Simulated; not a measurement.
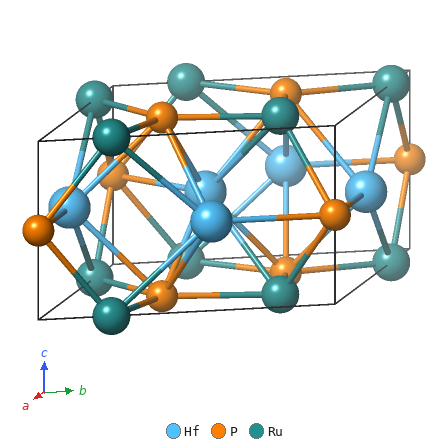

System: HfPRu, space group P-62m (No. 189). The picture shows the conventional cell.

Starting cell:
```yaml
crystal:
  lattice:
    - [6.39821, 0.00000, 0.00000]
    - [-3.19910, 5.54101, 0.00000]
    - [0.00000, 0.00000, 3.76749]
  atoms:
    - { symbol: Hf, position: [0.00000, 0.58351, 0.50000] }
    - { symbol: Hf, position: [0.41649, 0.41649, 0.50000] }
    - { symbol: Hf, position: [0.58351, 0.00000, 0.50000] }
    - { symbol: P, position: [0.66667, 0.33333, 0.00000] }
    - { symbol: P, position: [0.33333, 0.66667, 0.00000] }
    - { symbol: P, position: [0.00000, 0.00000, 0.50000] }
    - { symbol: Ru, position: [0.24640, 0.00000, 0.00000] }
    - { symbol: Ru, position: [0.75360, 0.75360, 0.00000] }
    - { symbol: Ru, position: [0.00000, 0.24640, 0.00000] }
```

Method: volume and cell lengths of one structure relaxed by several density functionals; plane waves with PAW datasets, Γ-centred k mesh. All runs: no spin polarisation.

- occupations: Gaussian
- smearing width: 0.1 eV

The space group named is that of the starting cell.

What does the calculation give for the volume by functional? The cases: PBE+D3(BJ); PBEsol; PBE.

PBEsol gives 14.647 Å³/atom, PBE+D3(BJ) 14.681 Å³/atom and PBE 15.105 Å³/atom.

| functional | volume (Å³/atom) |
| --- | --- |
| PBE+D3(BJ) | 14.681 |
| PBEsol | 14.647 |
| PBE | 15.105 |

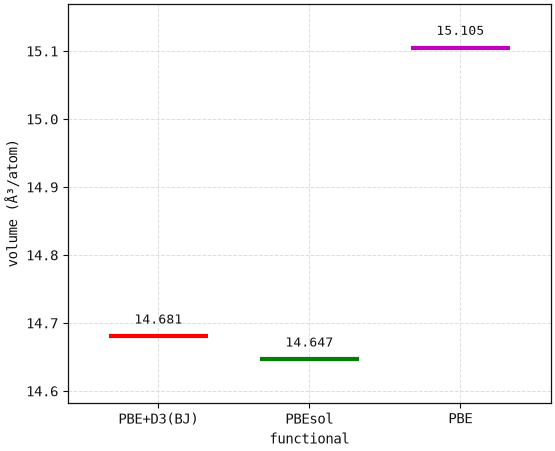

Wall times with 9 atoms in the input, where recorded: PBE+D3(BJ) cell relaxation, 3.1 min; PBE cell relaxation, 3.4 min; PBEsol cell relaxation, 3.7 min. They ran on 2 threads of Arm Neoverse V1. Launch command: `dft run input.yaml --threads 2 --pin off --max-ram 5120MiB --backend cpu --events-out ev --progress --plain --runs-dir out`. Each time covers all that its run computed. The hosts were shared with other jobs. The program was a development build.
